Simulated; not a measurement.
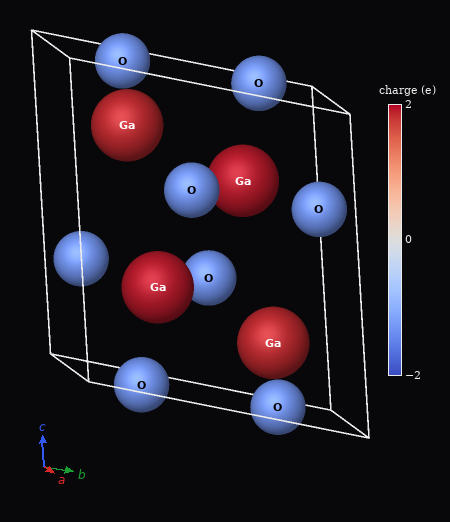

Shown here is a spheres-only view of the crystal, taken slightly off an axis. Thin lines show the cell (the run's own, in a reduced setting), with boundary atoms drawn in all their periodic places. The atoms of this Ga₂O₃ cell are coloured by their Bader charge.

Run with an electronic-structure code, DFT PBE, scalar-relativistic, plane waves, PAW and these settings: a cutoff energy of 420 eV, k-points about 0.21 Å⁻¹ apart, Gaussian smearing of 0.02 eV, no spin polarisation.

Question: Which element is the most positive, and which the most negative?

Answer: Most positive: Ga; most negative: O. Charges: about Ga +1.8 to +1.9 e; O -1.3 e.

Its origin is a measured structure from the Crystallography Open Database. Earlier steps of the study, as a rule a relaxation of our own, may have changed the cell and positions, so they can lie some per cent off the listed ones. An electronic-structure calculation with the program was run on it.

Timing: a run of the PBE single point behind this (10 atoms in its input) took 2.6 min (wall time) on 2 threads of Arm Neoverse V2, with a peak memory of 2.2 GiB. The host was shared with other jobs. The program was a development build.
